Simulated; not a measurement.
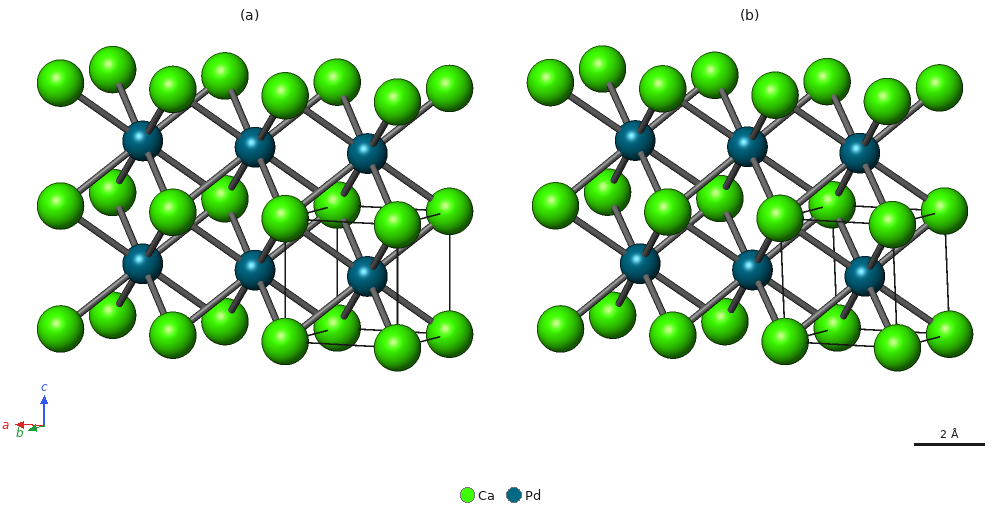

Left: a crystal of CaPd (set up in Pm-3m). Right: the same structure after one change, at the same scale. Style: ball-and-stick. Shown: the cell of the calculation, repeated 3 × 1 × 2 with one cell outlined, from a free direction.

Level of theory: DFT PBE, scalar-relativistic, plane waves, PAW. (plane-wave cutoff 420 eV; k-point mesh 12 × 12 × 12; occupations gaussian; smearing width 0.1 eV; no spin polarisation)

### What distinguishes the right structure from the left one?

Shear of c along a, +4.5 %, is applied. Symmetry leaves the atoms no freedom, so this is a single point.

### How do the computed properties respond?

Among the bonded contacts that change: Ca–Pd 3.064 → 3.018 to 3.110 Å. The space group (tolerance 0.01 Å) goes from Pm-3m (No. 221) to Cmmm (No. 65). Energy change: +3.7 meV per atom. The pressure goes from 0.0 to 0.0 GPa. The principal stresses (compression positive) are 1.2 GPa along [1 0 −1], 0.1 GPa along b, −1.2 GPa along [1 0 1]. All forces vanish by symmetry. Both are metals.

Time and hardware: of two of the runs behind this (PBE single point; inputs of 2 atoms), the shorter took 3.4 s of wall time and the longer 21 s, on one thread (processor not recorded). The program was a development build.
